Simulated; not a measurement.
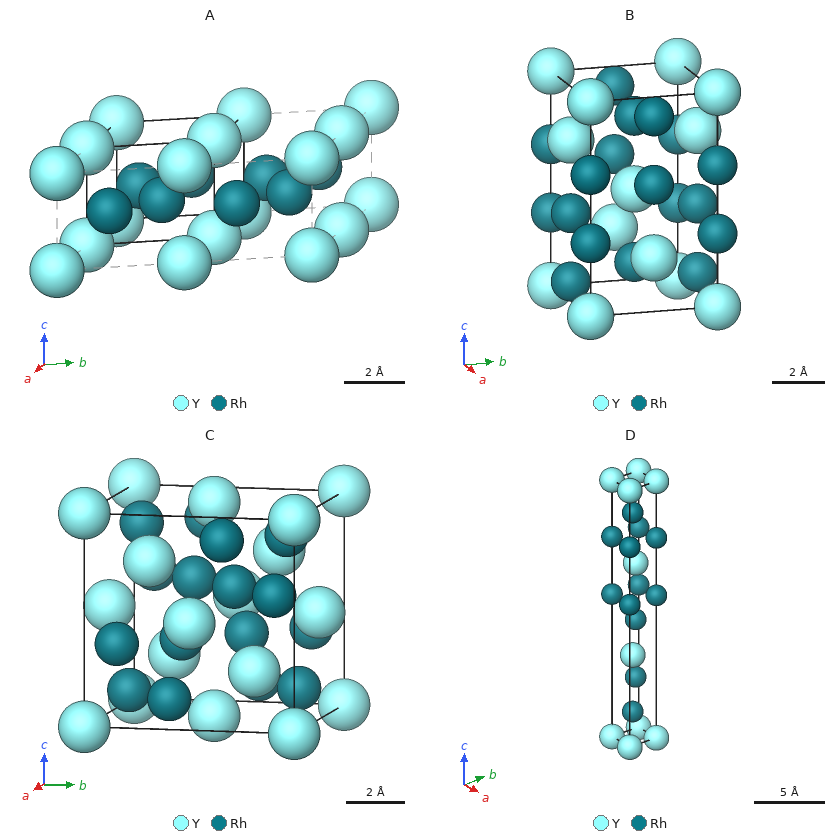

Four structures of YRh2, each relaxed to rest (conventional cells in solid outline, small ones repeated, each panel with its own scale). Method: DFT PBE, scalar-relativistic, plane waves, PAW, without spin polarisation.

**Name the structure in each panel.**

A: AlB₂ type, P6/mmm; B: 12 atoms a cell on a body-centred tetragonal lattice, I4_1/amd; C: cubic Laves phase (C15, MgCu₂ type), Fd-3m; D: 9 atoms a cell on a rhombohedral (trigonal R) lattice, R3m.

**Rank them by energy, lowest first.**

C, then A (+250 meV/atom), B (+648 meV/atom) and D (+801 meV/atom), energies at zero smearing.

**Collect the results in a table.**

| panel | structure | E − E(lowest) (meV/atom) | volume (Å³/atom) | gap (eV) |
| --- | --- | --- | --- | --- |
| C | Fd-3m | 0 | 17.9 | metal |
| A | P6/mmm | 250 | 18.8 | metal |
| B | I4_1/amd | 648 | 19.1 | metal |
| D | R3m | 801 | 18.6 | metal |

Some of these may be structure types tried for this composition rather than known phases, and the most stable form need not be among them. Gaps are taken on the k-mesh or band path of each run.

Timing: 4 timed runs behind this (PBE cell relaxation; inputs of 3 to 6 atoms) took 40 s to 8.6 min of wall time each, on one thread of Arm Neoverse V2 or Intel Xeon Platinum 8488C (Sapphire Rapids). The hosts were shared, so the times are rough. The program was a development build.
